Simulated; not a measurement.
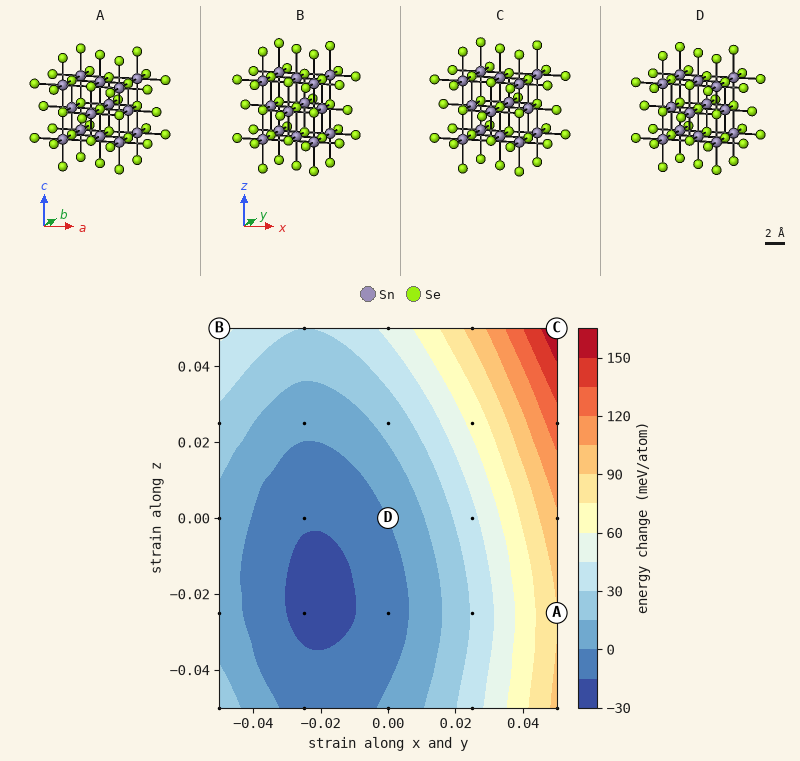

Crystalline SnSe (Fm-3m): the cell is strained equally along x and y and separately along z, with the atoms kept at their fractional coordinates. x, y and z are the Cartesian axes of the input. The map is interpolated between the computed points (dots). The lettered frames are marked on it. The picture is a ball-and-stick view of the conventional cell (4 times the calculation's cell), seen slightly off an axis. Lengths and directions refer to the drawn axes.

The calculation used DFT LDA, scalar-relativistic, plane waves, PAW. (plane-wave cutoff 420 eV; k-point mesh 8 × 8 × 8; occupations gaussian; smearing width 0.05 eV; no spin polarisation). Energies (free energies at the smearing named) are counted from the cell as listed in its source, which wasn't relaxed.

Describe the energy landscape.

Answer. In pairs of (strain along x and y; strain along z): the lowest computed point lies at (−0.025, −0.025) (−18.1 meV/atom), the highest at (0.050, 0.050) (162.3 meV/atom). The valley is tilted: raising the in-plane strain is made harder by raising the strain along z. Over the ranges scanned the energy rises more along the first axis, the in-plane strain. The pressure runs from −8.0 GPa at (0.050, 0.050) to 6.6 GPa at (−0.050, −0.050). The frames lie at A (0.050, −0.025): 89.7 meV/atom, B (−0.050, 0.050): 48.3 meV/atom, C (0.050, 0.050): 162.3 meV/atom, D (0.000, 0.000): 0.0 meV/atom.

Run times: 25 of the runs behind this (LDA single point; inputs of 2 atoms) took 1.6 to 18 s of wall time each (median 12 s), on one thread of Intel Xeon Platinum 8375C (Ice Lake) or Intel Xeon at 2.5 GHz (Skylake/Cascade Lake). Launch command: `dft run input.yaml --threads 1 --pin off --max-ram 2560MiB --backend cpu --events-out ev --progress --plain --runs-dir out`. The hosts were shared with other jobs. The program was a development build.
